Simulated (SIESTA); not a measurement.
**Energy of Au along an even scaling of the cell**

System: Au (Im-3m, 1 atom in the cell).
Method: Kohn-Sham DFT of a periodic cell, PBEsol, PseudoDojo 0.4 standard, converted to PSML, no spin polarisation (SIESTA 5.4.2).

The 7 runs differ only in the geometry, by an even scaling of the cell at fixed fractional positions. The structure derives from a Materials Project entry.

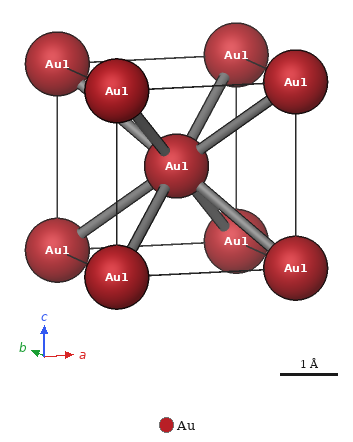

Figure 1. The structure of run 4 (ball-and-stick view of the cell 2 times as large as that of the calculation, set on its symmetry axes, seen slightly off an axis; atoms are numbered from 1 in the order of the input).

**Input of run 4**
```
SystemName                      Au
SystemLabel                     Au
NumberOfSpecies                 1
NumberOfAtoms                   1
%block ChemicalSpeciesLabel
  1  79 Au
%endblock ChemicalSpeciesLabel

LatticeConstant                 1.0 Ang
%block LatticeVectors
    -1.6572690000     1.6572690000     1.6572690000
     1.6572690000    -1.6572690000     1.6572690000
     1.6572690000     1.6572690000    -1.6572690000
%endblock LatticeVectors
AtomicCoordinatesFormat         Fractional
%block AtomicCoordinatesAndAtomicSpecies
     0.0000000000     0.0000000000     0.0000000000  1  Au
%endblock AtomicCoordinatesAndAtomicSpecies

%block kgrid.MonkhorstPack
   11   0   0  0.0
    0  11   0  0.0
    0   0  11  0.0
%endblock kgrid.MonkhorstPack
XC.Functional                   GGA
XC.Authors                      PBEsol
PAO.BasisSize                   DZP
PAO.EnergyShift                 0.003 Ry
Mesh.Cutoff                     800 Ry
OccupationFunction              FD
ElectronicTemperature           0.05 eV
MaxSCFIterations                120
SCF.MustConverge                false
SCF.Mixer.Method                Pulay
SCF.Mixer.Weight                0.25
SCF.Mixer.History               8
SCF.DM.Tolerance                5.0e-05
SCF.H.Tolerance                 1.0e-03 eV
WriteForces                     true
Charge.Mulliken                 end
Charge.Hirshfeld                end
Charge.Voronoi                  end
SaveRho                         true
SaveElectrostaticPotential      true
%block PAO.Basis
  Au 5
  n=5 0 2
    2.662 0.000
  n=6 0 2
    6.968 0.000
  n=5 1 2
    3.170 0.000
  n=6 1 1
    6.968
  n=5 2 2
    5.436 0.000
%endblock PAO.Basis
```

Command:
```bash
siesta Au.fdf > Au.out 2>&1
```

Run 5 has the same physical settings and fractional positions; its lattice vectors (Å) are:
```
  -1.668245    1.668245    1.668245
   1.668245   -1.668245    1.668245
   1.668245    1.668245   -1.668245
```

**Results, with one run withheld**

```tsv
run	volume per atom (Å³)	free energy per atom, from the lowest run given (meV)	pressure (GPa)
1	17.115	0.00	1.19
2	17.479	1.51	−2.39
3	17.843	10.44	−5.39
4	18.207	25.71	−7.98
5	18.571	?	?
6	18.935	73.29	−12.61
7	19.299	103.90	−14.30
```

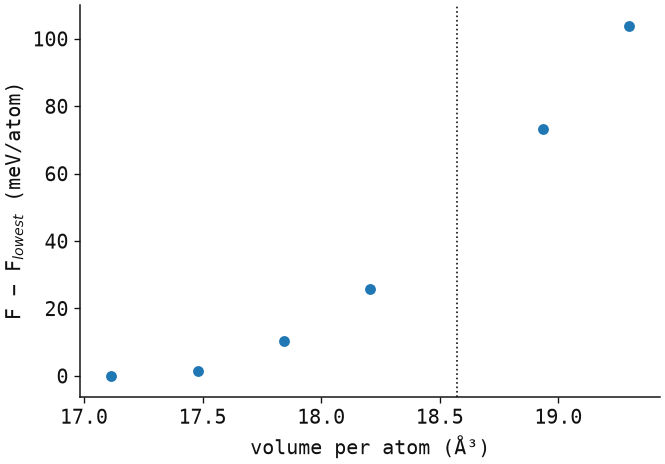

Figure 2. Free energy per atom of the runs given; the dotted line marks run 5.

Estimate the energy of run 5 from the others.

A cubic polynomial in V^(−2/3) (the Birch–Murnaghan form), fitted to the 6 runs given, misses them by at most 0.09 meV per atom. With x = V^(−2/3) − 0.14496 Å⁻², it reads F = 21.508 − 8757.3 x + 8.6172e+05 x² + 2.8769e+06 x³ (meV per atom). At run 5 it gives 46.98 meV per atom, and the run itself gives 46.92. The slope of the fit gives a pressure −dF/dV of −10.48 GPa there, and the run prints −10.53 GPa. The fit has its minimum at 17.227 Å³ per atom, where V d²F/dV² gives 168 GPa: the bulk modulus at this level, since symmetry fixes the shape and the positions.

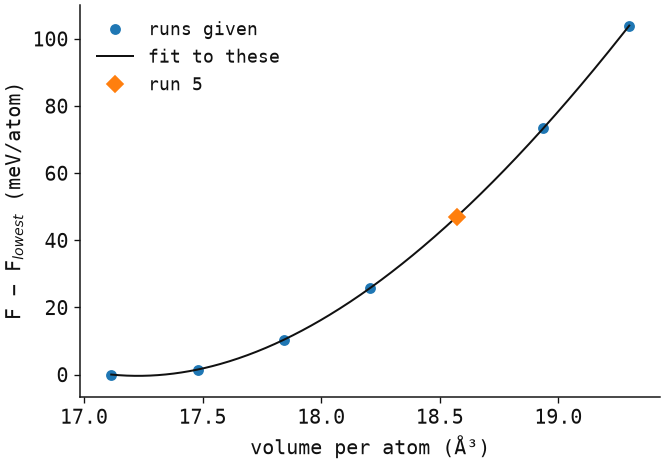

Figure 3. The fit and the withheld run.

**Some lines of the output (run 5)**
```
[...]
outcell: Cell volume (Ang**3)        :     18.5712
stepf: Fermi-Dirac step function
siesta: Etot    =     -4009.252103
siesta: FreeEng =     -4009.257862
        iscf     Eharris(eV)        E_KS(eV)     FreeEng(eV)     dDmax    Ef(eV) dHmax(eV)
siesta: E_KS(eV) =            -4011.0302
siesta: E_KS - E_eggbox =     -4011.0302
siesta: Etot    =     -4011.030169
siesta: FreeEng =     -4011.035566
siesta:         Fermi =      -3.025893
siesta: Cell volume =         18.571166 Ang**3
    Orbital volume contribution        =           0.805593 eV
```

Notes: Points of doubt noted for this run: mulliken charges of long orbitals. Spin–orbit coupling is left out, which matters for Au. With a small basis of atomic orbitals these values can differ much from converged plane-wave results.

Run times: 7 timed runs behind this (PBEsol single point) needed 14 to 19 s of wall time each (median 15 s), on one thread of Arm Neoverse V1. Launch command of the longest: `siesta < Au.fdf > Au.out 2>&1`. The hosts were shared with other jobs.
